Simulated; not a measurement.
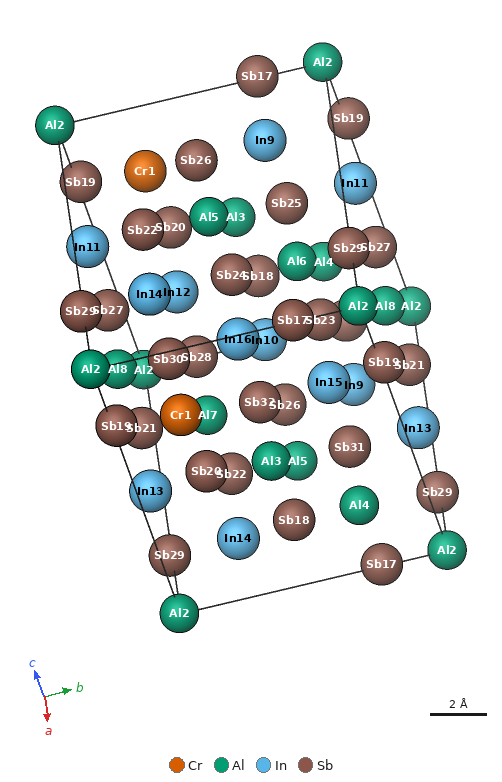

The structure of run A (spheres-only view of the cell of the calculation, seen at an oblique angle; atoms are numbered from 1 in the order of the input). An atom can appear more than once, as a periodic image.

## What a change does: geometry relaxation on Al₇CrIn₈Sb₁₆

System: Al₇CrIn₈Sb₁₆ (defect cell, 32 atoms in the cell).
Method of run A: DFT PBE, scalar-relativistic, plane waves, PAW, spin-polarised.

The structure derives from a Materials Project entry. Text and figures count atoms from 1; the logs count them from 0 in places.

### Input file, run A
```yaml
crystal:
  lattice:
    - [-9.076637343, 0.0, 6.4307108725]
    - [0.0, 9.076637343, -6.4307108725]
    - [0.0, -9.076637343, -6.4307108725]
  atoms:
    - { symbol: Cr, position: [0.0, 0.25, 0.75], spin: 1.0 }
    - { symbol: Al, position: [0.0, -0.0041083795, 1.003118809] }
    - { symbol: Al, position: [0.0, 0.503118809, 0.4958916205] }
    - { symbol: Al, position: [0.0, 0.75, 0.25] }
    - { symbol: Al, position: [0.5072271885, 0.5041083795, 0.0041083795] }
    - { symbol: Al, position: [0.5, 0.75, 0.75] }
    - { symbol: Al, position: [0.5, 0.25, 0.25] }
    - { symbol: Al, position: [0.4927728115, -0.003118809, 0.496881191] }
    - { symbol: In, position: [0.2504248103, 0.7456032277, -0.0024051777] }
    - { symbol: In, position: [0.2504248103, 0.4975948223, 0.2456032277] }
    - { symbol: In, position: [0.2480084053, 0.0024051777, 0.752829988] }
    - { symbol: In, position: [0.2480084053, 0.252829988, 0.5024051777] }
    - { symbol: In, position: [0.7519915947, 0.0048215826, 0.2543967723] }
    - { symbol: In, position: [0.7495751897, 0.247170012, -0.0048215826] }
    - { symbol: In, position: [0.7519915947, 0.7543967723, 0.5048215826] }
    - { symbol: In, position: [0.7495751897, 0.4951784174, 0.747170012] }
    - { symbol: Sb, position: [0.0, 0.7537039266, 0.0077163098] }
    - { symbol: Sb, position: [0.0, 0.5077163098, 0.2537039266] }
    - { symbol: Sb, position: [0.0, 0.0148936825, 0.7673426591] }
    - { symbol: Sb, position: [0.0, 0.2673426591, 0.5148936825] }
    - { symbol: Sb, position: [0.4978403359, 0.0074965615, 0.2579326843] }
    - { symbol: Sb, position: [0.5021596641, 0.2600923484, 0.0096562256] }
    - { symbol: Sb, position: [0.4978403359, 0.7579326843, 0.5074965615] }
    - { symbol: Sb, position: [0.5021596641, 0.5096562256, 0.7600923484] }
    - { symbol: Sb, position: [0.2495638772, 0.7420673157, 0.7399076516] }
    - { symbol: Sb, position: [0.2524489766, 0.4851063175, 0.9851063175] }
    - { symbol: Sb, position: [0.2459876168, 0.9922836902, 0.4922836902] }
    - { symbol: Sb, position: [0.2495638772, 0.2399076516, 0.2420673157] }
    - { symbol: Sb, position: [0.7504361228, 0.9903437744, 0.9925034385] }
    - { symbol: Sb, position: [0.7475510234, 0.2326573409, 0.7326573409] }
    - { symbol: Sb, position: [0.7540123832, 0.7462960734, 0.2462960734] }
    - { symbol: Sb, position: [0.7504361228, 0.4925034385, 0.4903437744] }
  host:
    lattice:
      - [4.5383186715, 0.0, 0.0]
      - [0.0, 4.5383186715, 0.0]
      - [0.0, 0.0, 6.4307108725]
    atoms:
      - { symbol: Al, position: [0.0, 0.0, 0.0] }
      - { symbol: In, position: [0.5, 0.5, 0.5] }
      - { symbol: Sb, position: [0.0, 0.5, 0.2323865338] }
      - { symbol: Sb, position: [0.5, 0.0, 0.7676134662] }
basis:
  ecutwfc: 420
  xc_grid: 2
kpoints:
  mp_grid: { grid: [2, 2, 2], shift: [0.5, 0.5, 0.5] }
hamiltonian:
  xc: pbe
scf:
  occupations: { method: gaussian, width: 0.02 }
output:
  forces: true
  stress: false
  eigenvalues: true
  populations: true
  charged_corrections:
    defect_position: [0.0, 0.25, 0.75]
    epsilon: [[18.0148, 0.0, 0.0], [0.0, 18.0148, 0.0], [0.0, 0.0, 16.9512]]
magnetization:
  spin_polarized: true
relax:
  adjacent_minimum: "off"
  f_tol: 0.025
  max_steps: 45
```

Command:
```bash
dft run input.yaml --threads 4 --pin off --max-ram 10240MiB --backend cpu --events-out ev --progress --plain --runs-dir out
```

Hardware: 4 threads of Oxide Virtual Turin-like (Zen 5), 32 GiB of memory available, shared host.

### Output, shortened to warnings, some set-up lines, iterations and results (run A)
```
Basis set: ecut = 420 eV, 20833 PW (Γ), exchange–correlation on 150×150×150 points (8 copies of the dense FFT grid, shifted against one another)
Symmetry: 8 space group operations
k-points: 3 of 8 (time reversal used)
Initial density: superposition of atomic densities (chi_scale 0.1, normalization cell)
[...]
SCF iter   1: F=—  HF=-155677.769452 eV  |F-HF|=—  |Δ(HF+E_count)|=         —  Δρ=1.80e-2 (↑1.44e-2 ↓1.80e-2)  dr2=1.26e1  dr2_m=1.88e-1  M=1.753 μB ∫|m|=1.817 μB  β_m=0.30  …
SCF iter   2: F=—  HF=-155677.149639 eV  |F-HF|=—  |Δ(HF+E_count)|=   6.20e-1  Δρ=1.20e-2 (↑1.06e-2 ↓1.20e-2)  dr2=5.20e0  dr2_m=2.86e-1  M=1.958 μB ∫|m|=2.004 μB  β_m=0.50  …
SCF iter   3: F=—  HF=-155676.639751 eV  |F-HF|=—  |Δ(HF+E_count)|=   5.10e-1  Δρ=8.97e-3 (↑4.51e-3 ↓8.97e-3)  dr2=1.72e0  dr2_m=1.86e-1  M=2.314 μB ∫|m|=2.416 μB  β_m=0.56  …
SCF iter   4: F=—  HF=-155676.762205 eV  |F-HF|=—  |Δ(HF+E_count)|=   1.22e-1  Δρ=7.55e-3 (↑7.55e-3 ↓4.61e-3)  dr2=1.94e-1  dr2_m=3.29e-1  M=3.000 μB ∫|m|=3.148 μB  β_m=0.78  …
SCF iter   5: F=—  HF=-155677.579211 eV  |F-HF|=—  |Δ(HF+E_count)|=         —  Δρ=9.89e-3 (↑9.89e-3 ↓7.44e-3)  dr2=8.13e-2  dr2_m=7.24e-1  M=3.000 μB ∫|m|=4.234 μB  β_m=1.00  …
[... 9 lines ...]
SCF iter   1: F=—  HF=-155677.411727 eV  |F-HF|=—  |Δ(HF+E_count)|=         —  Δρ=5.24e-6 (↑5.24e-6 ↓4.37e-6)  dr2=2.18e-7  dr2_m=1.74e-7  M=3.000 μB ∫|m|=4.445 μB  β_m=0.65  …
SCF iter   2: F=—  HF=-155677.411727 eV  |F-HF|=—  |Δ(HF+E_count)|=   2.48e-7  Δρ=1.90e-6 (↑1.31e-6 ↓1.90e-6)  dr2=7.91e-8  dr2_m=1.22e-8  M=3.000 μB ∫|m|=4.445 μB  β_m=0.59  …
SCF iter   3: F=-155677.411727 eV  HF=-155677.411727 eV  |F-HF|=5.65e-8  |Δ(HF+E_count)|=   1.20e-7  Δρ=7.70e-7 (↑7.70e-7 ↓7.07e-7)  dr2=3.19e-8  dr2_m=1.86e-9  M=3.000 μB …
SCF 2 converged in 3 iterations: F = -155677.411727 eV  dr2 = 3.19e-8
relax step   2: F+E_penalty+E_count = -155677.41172726 eV  Δ(F+E_penalty+E_count) = -5.444e-7 eV  max|allowed force component| = 6.154e-3 eV/Å  Δτ_max = 0.0000 Å  (3 SCF …
SCF converged after 3 iterations
Magnetization: 3.0000 μB (191.0000 up, 188.0000 down)
Absolute magnetization: 4.4534 μB (∫|ρ↑−ρ↓|, with the PAW one-centre terms)
Spin contamination: 0.5450 ħ² per cell (⟨S²⟩ above its minimum at these occupations)
Per-site moments (μB) at R_I (Å): [(3.184671957179667, 1.1077379008001518), (0.0042018404885395865, 1.1138309992718372), (0.004201840488539445, 1.113830999271837), (-0.0017464992442046635, 1.1174878745496708), (0.004201840488539461, 1.113830999271838), (-0.0011966872245069572, 1.1222110948506454), …
Free energy (F): -155677.411727 eV
Harris-Foulkes:  -155677.411727 eV  (|F-HF|=5.65e-8)
Internal energy: -155677.406478 eV  (E = F + TS)
E sigma→0 (E₀):  -155677.409103 eV
Entropy (-TS):   -0.005249 eV (-0.164 meV/atom)
Fermi energy:    6.405519 eV
--- Per-component energies (eV) ---
  E_band       = -4226.676117
  E_kinetic    = 5741.883341
  E_local      = -45140.540083  (includes V_loc(G=0)·N_el)
  E_nonlocal   = 8903.172468
  E_hartree    = 19805.755091
  E_xc         = -4338.402915
  E_vxc        = -2693.277124  (∫ρ·V_xc dr)
  E_paw        = -110936.868113  (= ΣΔE_a)
  E_vpaw       = -10649.413183  (= ΣTr[D̂ρ^β])
  E_aug_tail   = 0.000540  (compensation charges beyond the density's cutoff)
  E_ewald      = -29712.406808
  E_smearing   = -0.005249  (= −TS)
  E_closure    = 0.000000  (closes the sum)
  Σ components = -155677.411727   (vs F -155677.411727, Δ=0.00e0)
--- Forces (eV/Å), atoms counted from 1 ---
  atom   1  Cr     0.00000000     0.00000000     0.00000000
[...]
```

For run B the input was changed thus:
```diff
-    - { symbol: Cr, position: [0.0, 0.25, 0.75], spin: 1.0 }
+    - { symbol: Cr, position: [0.0, 0.25, 0.75], spin: 3.0 }
+total_charge: 1
```

What does this change do to the results?

The total energies belong to different systems, so their difference says nothing on which is more stable or more accurate. A gap of 0.14 eV opens on the mesh, where run A has none. The net moment of the cell goes from 3.00 to 2.00 μB. A charged cell is computed with a uniform neutralising background, so its energy and pressure depend on the cell and aren't those of a real crystal. The SCF takes 26 iterations over all geometry steps against 15. On the same kind of shared host run B took about 1.7 times as long.

### Output, shortened to warnings, some set-up lines, iterations and results (run B)
```
Basis set: ecut = 420 eV, 20833 PW (Γ), exchange–correlation on 150×150×150 points (8 copies of the dense FFT grid, shifted against one another)
Symmetry: 8 space group operations
k-points: 3 of 8 (time reversal used)
Initial density: superposition of atomic densities (chi_scale 0.1, normalization cell)
[...]
SCF iter   1: F=—  HF=-155685.113433 eV  |F-HF|=—  |Δ(HF+E_count)|=         —  Δρ=1.51e-2 (↑1.50e-2 ↓1.51e-2)  dr2=1.19e1  dr2_m=8.00e-2  M=2.000 μB ∫|m|=3.756 μB  β_m=0.30  …
SCF iter   2: F=—  HF=-155684.297183 eV  |F-HF|=—  |Δ(HF+E_count)|=   8.16e-1  Δρ=9.96e-3 (↑9.65e-3 ↓9.96e-3)  dr2=4.32e0  dr2_m=1.06e-1  M=2.000 μB ∫|m|=3.971 μB  β_m=0.45  …
SCF iter   3: F=—  HF=-155683.708801 eV  |F-HF|=—  |Δ(HF+E_count)|=   5.88e-1  Δρ=5.83e-3 (↑5.41e-3 ↓5.83e-3)  dr2=1.59e0  dr2_m=9.60e-3  M=2.000 μB ∫|m|=4.018 μB  β_m=0.48  …
SCF iter   4: F=—  HF=-155683.597517 eV  |F-HF|=—  |Δ(HF+E_count)|=   1.11e-1  Δρ=1.89e-3 (↑1.89e-3 ↓1.08e-3)  dr2=9.27e-2  dr2_m=1.01e-2  M=2.000 μB ∫|m|=4.266 μB  β_m=0.62  …
SCF iter   5: F=—  HF=-155683.636066 eV  |F-HF|=—  |Δ(HF+E_count)|=         —  Δρ=1.70e-3 (↑1.70e-3 ↓1.05e-3)  dr2=1.60e-2  dr2_m=1.70e-2  M=2.000 μB ∫|m|=4.521 μB  β_m=0.62  …
[... 24 lines ...]
relax step   3: F+E_penalty+E_count = -155683.68532565 eV  Δ(F+E_penalty+E_count) = -1.496e-2 eV  max|allowed force component| = 1.223e-2 eV/Å  Δτ_max = 0.0218 Å  (7 SCF …
SCF iter   1: F=—  HF=-155683.685326 eV  |F-HF|=—  |Δ(HF+E_count)|=         —  Δρ=1.36e-6 (↑1.36e-6 ↓8.78e-7)  dr2=3.73e-8  dr2_m=6.10e-9  M=2.000 μB ∫|m|=4.339 μB  β_m=0.65  …
SCF iter   2: F=-155683.685326 eV  HF=-155683.685326 eV  |F-HF|=7.25e-9  |Δ(HF+E_count)|=   1.92e-8  Δρ=4.68e-7 (↑4.15e-7 ↓4.68e-7)  dr2=1.20e-8  dr2_m=4.65e-11  M=2.000 μB …
SCF 4 converged in 2 iterations: F = -155683.685326 eV  dr2 = 1.20e-8
relax step   4: F+E_penalty+E_count = -155683.68532568 eV  Δ(F+E_penalty+E_count) = -2.611e-8 eV  max|allowed force component| = 1.223e-2 eV/Å  Δτ_max = 0.0000 Å  (2 SCF …
SCF converged after 2 iterations
Magnetization: 2.0000 μB (190.0000 up, 188.0000 down)
Absolute magnetization: 4.3459 μB (∫|ρ↑−ρ↓|, with the PAW one-centre terms)
Spin contamination: 0.7384 ħ² per cell (⟨S²⟩ above its minimum at these occupations)
Per-site moments (μB) at R_I (Å): [(2.806467165978427, 1.0949757015787671), (-0.0013280876274116586, 1.117448051863633), (-0.0013280876274113181, 1.1174480518636332), (-0.006545641064785369, 1.1195385717661894), (-0.0013280876274114103, 1.1174480518636327), (-0.003898055066589996, …
Free energy (F): -155683.685326 eV
Harris-Foulkes:  -155683.685326 eV  (|F-HF|=7.25e-9)
Internal energy: -155683.685326 eV  (E = F + TS)
E sigma→0 (E₀):  -155683.685326 eV
Entropy (-TS):   -0.000000 eV (-0.000 meV/atom)
Fermi energy:    6.084476 eV
--- Per-component energies (eV) ---
  E_band       = -4241.091676
  E_kinetic    = 5730.600619
  E_local      = -45187.719908  (includes V_loc(G=0)·N_el)
  E_nonlocal   = 8899.819252
  E_hartree    = 19822.353841
  E_xc         = -4329.479957
  E_vxc        = -2681.574583  (∫ρ·V_xc dr)
  E_paw        = -110934.859499  (= ΣΔE_a)
  E_vpaw       = -10646.930808  (= ΣTr[D̂ρ^β])
  E_aug_tail   = 0.000541  (compensation charges beyond the density's cutoff)
  E_ewald      = -29684.400215
  E_smearing   = -0.000000  (= −TS)
  E_closure    = 0.000000  (closes the sum)
  E_deformation_potential = 11.826671  (in the stress; not in F)
  Σ components = -155683.685326   (vs F -155683.685326, Δ=0.00e0)
--- Forces (eV/Å), atoms counted from 1 ---
[...]
```

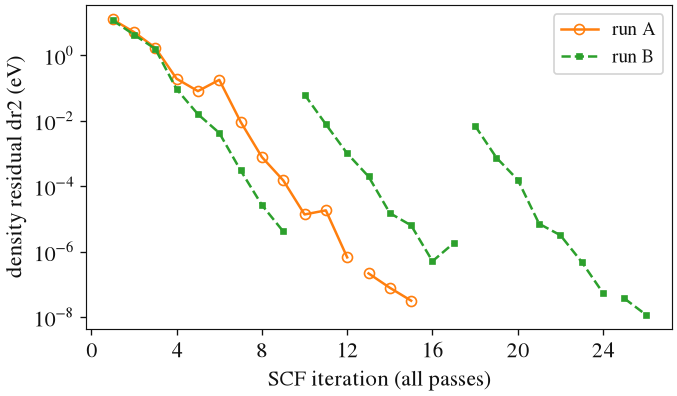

Convergence of the two runs: density residual dr2 against the SCF iteration. A break in a curve parts two SCF passes. Run A takes 15 iterations in all, and run B takes 26.

### The two runs side by side

| quantity | run A | run B |
| --- | --- | --- |
| outcome | converged | converged |
| free energy per atom (eV) | −4864.9191 | −4865.1152 |
| gap on the mesh (eV) | 0.00 | 0.14 |
| net moment of the cell (μB) | 3.00 | 2.00 |
| absolute moment of the cell (μB) | 4.45 | 4.35 |
| largest force (eV/Å) | 0.006 | 0.013 |
| SCF iterations | 15 | 26 |
| irreducible k-points | 3 | 3 |
| wall time (shared host) | 99 s | 2.8 min |

For run B: The cell is charged and computed with a neutralising background, so its energy and pressure depend on the cell and aren't those of a real crystal.
